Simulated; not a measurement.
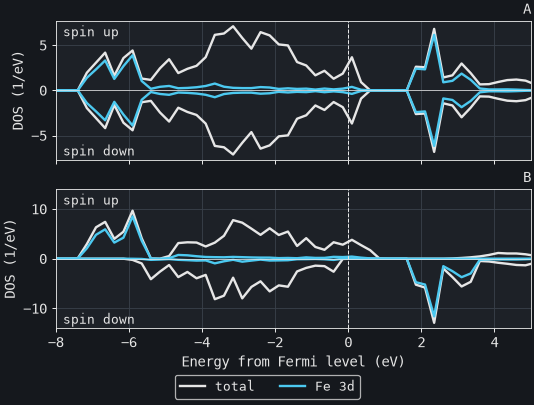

Spin-resolved densities of states of FeAgO₂, space group P6_3/mmc (No. 194), 8 atoms in the cell, a database entry, rescaled, cell charge +2 e, in two magnetic states on the same cell (spin down negative; each from its own Fermi level). Computed with an electronic-structure code: DFT with r2SCAN, PAW plane waves, Ueff = 1.81 eV on Fe d, spin-polarised, 9×9×2 k mesh, 500 eV cutoff.

Q: Which panel is which state: ferromagnetic and antiferromagnetic?

A: A is antiferromagnetic (net moment 0.0 μB, local moments 8.8 μB in all, metal); B is ferromagnetic (net moment 8.0 μB, local moments 9.2 μB in all, half-metal). Unequal spin channels mark a net moment; equal ones mean that moments cancel or are absent.

Q: Which of these states is lowest in energy?

A: The two lowest lie within 8 meV an atom, the ferromagnetic one lower, which is too close to call at this level.

The cell carries a charge of +2 e on a uniform background.

Run times: of two timed runs behind this (inputs of 8 atoms), the shorter needed 3 min of wall time and the longer 3.5 min, on one thread (processor not recorded). The program was a development build.
